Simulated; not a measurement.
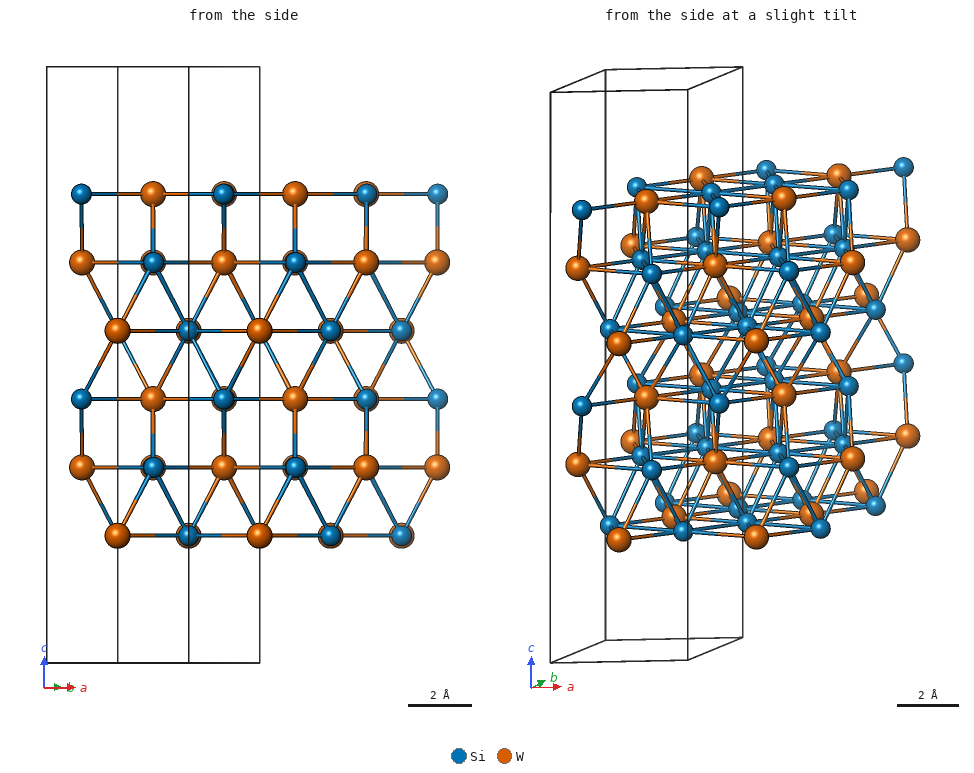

A ball-and-stick picture of a periodic slab, seen from the side and from the side at a slight tilt. The surface normal points up in side views; the box is the simulation cell. 2×2 cells are drawn in the plane, with atoms at the edges repeated.

The cell holds 12 Si, 6 W.

Which species face the vacuum on either side?

The top face ends in Si and W, the bottom face in Si and W. The two faces are alike.

How far apart are the outermost atoms along the normal?

About 11 Å from the lowest to the highest atom, with about 8 Å of vacuum to the next image.

What is the stacking of atomic planes, top to bottom?

Six planes: Si2W / Si2W / Si2W / Si2W / Si2W / Si2W.

The model was built from a structure listed in the Materials Project. The crystal was then opened or pressed together across a cut. It was run through an electronic-structure code as a DFT input.

At this level of theory the run's own cell isn't at rest (forces up to 2.5 eV/Å), so its distances can differ from those at equilibrium, the more so the softer the solid.

Run time: the PBEsol single point behind this (18 atoms in its input) took 32 s of wall time on 2 threads of AMD EPYC 9R45 (Zen 5), with a peak memory of 1.5 GiB. The host was shared with other jobs. The program was a development build.
